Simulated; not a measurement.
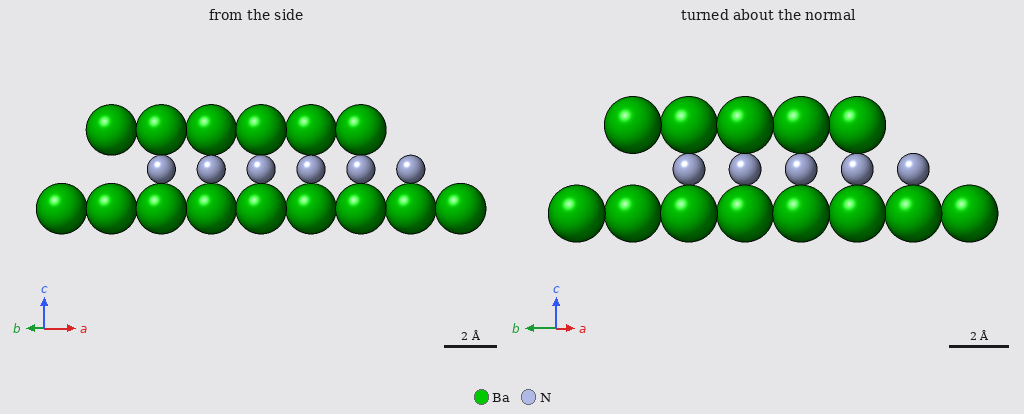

A spheres-only picture of a periodic sheet, seen from the side and turned about the normal. The surface normal points up in side views; the vacuum is left out. 3×2 cells are drawn in the plane, with atoms at the edges repeated.

The cell holds 2 Ba, 1 N.

> With which atoms do the two faces end?

The top face ends in Ba, the bottom face in Ba. The two faces are alike.

> Give the thickness from the bottom atom to the top atom.

About 3.0 Å from the lowest to the highest atom.

> Give the sequence of planes from the top.

Three planes: Ba / N / Ba.

Its origin is a structure as deposited in the Crystallography Open Database, from which a slab or single sheet was cut. The cell was then strained or its atoms displaced on purpose. The atoms were relaxed in a fixed cell with DFT PBE+D3(BJ), scalar-relativistic, plane waves, PAW.

Run time: the PBE+D3(BJ) relaxation behind this (3 atoms in its input) took 30 s (wall time) on one thread (processor not recorded). The program was a development build.
